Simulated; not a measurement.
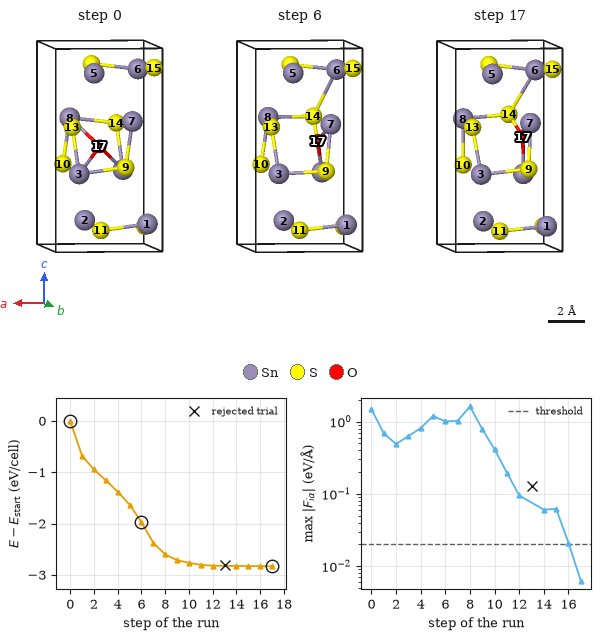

Frames of a relaxation of a defect cell of composition Sn8S8O, marked on the history of the run. The picture is a ball-and-stick view of the cell of the calculation (origin shifted), seen from a free direction.

Case: O interstitial, charge +0, atoms relaxed.

Computed with DFT PBE, scalar-relativistic, plane waves, PAW.

The input:
```yaml
crystal:
  lattice:
    - [0.0, -4.0222570959, -4.4565668466]
    - [0.0, -4.0222570959, 4.4565668466]
    - [-11.4474432809, 0.0, 0.0]
  atoms:
    - { symbol: Sn, position: [0.1902524164, 0.5597475836, 0.3784747612] }
    - { symbol: Sn, position: [0.6902524164, 0.0597475836, 0.3784747612] }
    - { symbol: Sn, position: [0.8097475836, 0.4402524164, 0.6215252388] }
    - { symbol: Sn, position: [0.3097475836, 0.9402524164, 0.6215252388] }
    - { symbol: Sn, position: [0.6902524164, 0.5597475836, 0.1215252388] }
    - { symbol: Sn, position: [0.1902524164, 0.0597475836, 0.1215252388] }
    - { symbol: Sn, position: [0.3097475836, 0.4402524164, 0.8784747612] }
    - { symbol: Sn, position: [0.8097475836, 0.9402524164, 0.8784747612] }
    - { symbol: S, position: [0.3636952576, 0.3863047424, 0.650147309] }
    - { symbol: S, position: [0.8636952576, 0.8863047424, 0.650147309] }
    - { symbol: S, position: [0.6363047424, 0.6136952576, 0.349852691] }
    - { symbol: S, position: [0.1363047424, 0.1136952576, 0.349852691] }
    - { symbol: S, position: [0.8636952576, 0.3863047424, 0.849852691] }
    - { symbol: S, position: [0.3636952576, 0.8863047424, 0.849852691] }
    - { symbol: S, position: [0.1363047424, 0.6136952576, 0.150147309] }
    - { symbol: S, position: [0.6363047424, 0.1136952576, 0.150147309] }
    - { symbol: O, position: [0.5634035143, 0.1397271733, 0.745109087] }
basis:
  ecutwfc: 420
  xc_grid: 2
kpoints:
  mp_grid: { grid: [3, 3, 2], shift: [0.0, 0.0, 0.5] }
hamiltonian:
  xc: pbe
scf:
  occupations: { method: gaussian, width: 0.02 }
output:
  forces: true
  stress: false
  eigenvalues: true
relax:
  adjacent_minimum: "off"
  f_tol: 0.02
  max_steps: 60
```

Command:
```bash
dft run input.yaml --threads 4 --pin off --max-ram 8192MiB --backend cpu --events-out ev --progress --plain --runs-dir out
```

Question: What happens along the run?

Answer: The atom that moves furthest is O17 (1.60 Å roughly along [−3 −2 1]). By element the largest moves are O 1.60 Å, S 0.63 Å, Sn 0.37 Å. The cell doesn't change. Among the contacts that change: Sn3–O17 2.626 → 4.093 Å, Sn8–O17 2.513 → 3.502 Å, S9–O17 2.274 → 3.187 Å, Sn4–S14 2.658 → 3.437 Å. New near contacts form: S14–O17 (2.19 → 1.66 Å). Among the angles between lasting bonds that change: S10–Sn4–O17 125.6° → 82.6°, Sn7–S13–Sn8 97.0° → 86.2°, Sn7–S14–Sn8 97.0° → 106.5°. The energy falls by 2.830 eV per cell of the calculation in 16 accepted moves (17 points after the start). The largest force component goes from 1.5 to 0.0063 eV/Å. The line search rejected the trial step at point 13 of the run, counted from 0. From step 0 to 6: O17 moves most (1.09 Å), energy −1.969 eV per cell of the calculation. From step 6 to 17: O17 moves most (0.66 Å), energy −0.860 eV per cell of the calculation.

| step | E − E(0), meV/atom | largest force component, eV/Å | note |
| --- | --- | --- | --- |
| 0 | 0.00 | 1.4817 |  |
| 1 | -39.92 | 0.6855 |  |
| 2 | -55.53 | 0.4899 |  |
| 3 | -68.03 | 0.6305 |  |
| 4 | -80.99 | 0.8136 |  |
| 5 | -95.93 | 1.1974 |  |
| 6 | -115.85 | 1.0048 |  |
| 7 | -139.80 | 1.0284 |  |
| 8 | -152.88 | 1.6190 |  |
| 9 | -159.60 | 0.7853 |  |
| 10 | -162.58 | 0.4122 |  |
| 11 | -164.92 | 0.1963 |  |
| 12 | -165.91 | 0.0950 |  |
| 13 | -164.58 | 0.1302 | rejected |
| 14 | -166.15 | 0.0604 |  |
| 15 | -166.28 | 0.0619 |  |
| 16 | -166.43 | 0.0211 |  |
| 17 | -166.46 | 0.0063 |  |

Limits of the set-up: the periodic images lie only 6.0 Å apart, so the values are limited by the cell's size.

A run of the PBE relaxation behind this (17 atoms in its input) took 2.5 min of wall time on 4 threads of Intel Xeon Platinum 8488C (Sapphire Rapids), with a peak memory of 1.2 GiB. The host was shared, so the time is rough. The program was a development build.
